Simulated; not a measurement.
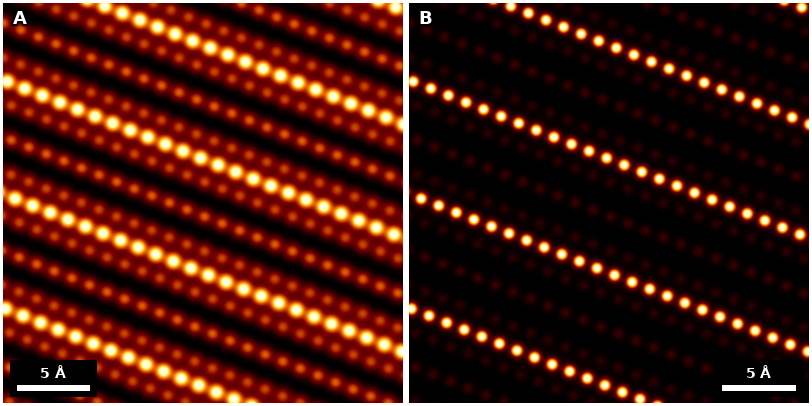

Two simulated images of the same area of KYbS2 (R-3m, No. 166) along [310], with a probe of 0.61 Å. One is incoherent Z contrast (Z^1.7 per atom), the other the projected potential of neutral atoms blurred by the probe (iDPC-like, thin sample). Brightness is counted from the darkest point of the image. Atomic positions: a calculation's input that goes back to an entry of the Crystallography Open Database (an earlier step may have relaxed or displaced it).

Which panel is which, and how can one tell?

Answer. B is the Z-contrast image and A the potential image. The columns of 1 S per repeat reach about 8 % of the brightest peak (1 Yb) in B but about 39 % in A, mainly since the potential grows much more slowly with atomic number.

The run behind this (4 atoms in its input) took 3.6 min on one thread (processor not recorded). The program was a development build.
